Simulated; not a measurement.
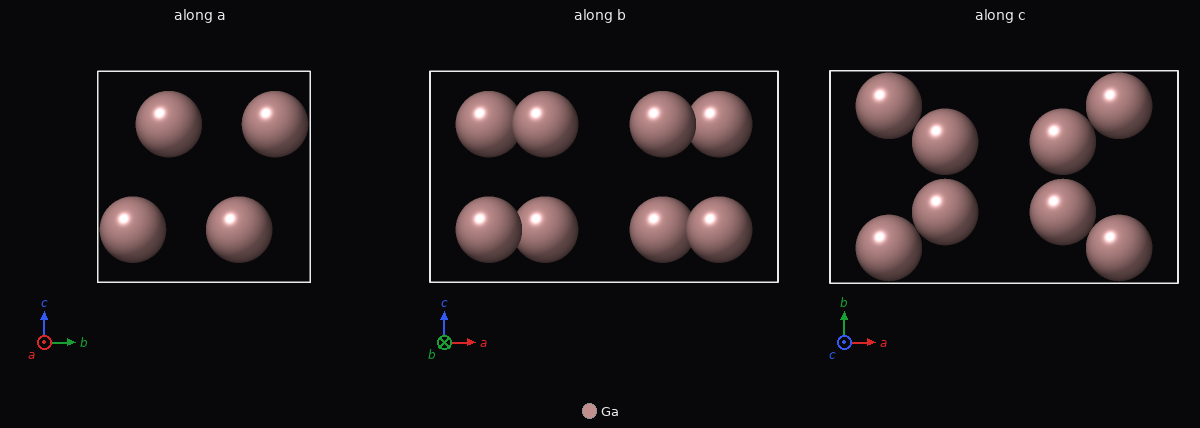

We look at a spheres-only model of the crystal along the a axis, along the b axis and along the c axis. The edges of the conventional unit cell are marked.

The box has a = 7.48 Å, b = 4.56 Å, c = 4.53 Å, α = 90.00°, β = 90.00°, γ = 90.00°.

Count the atoms in the cell.

8 (gallium), counting shared atoms by their share.

Which of the Bravais lattices applies?

Base-centred orthorhombic.

Give the space group.

Cmcm (No. 63), with Ga on 8g.

The model was built from a structure listed in the Materials Project. The cell was then strained or its atoms displaced on purpose. It was run through an electronic-structure code as a DFT input.

At this level of theory the cell isn't at rest (compressed, at 6 GPa), so its distances can differ from those at equilibrium, the more so the softer the solid.

The PBE single point behind this (4 atoms in its input) needed 53 s of wall time on one thread (processor not recorded). The program was a development build.
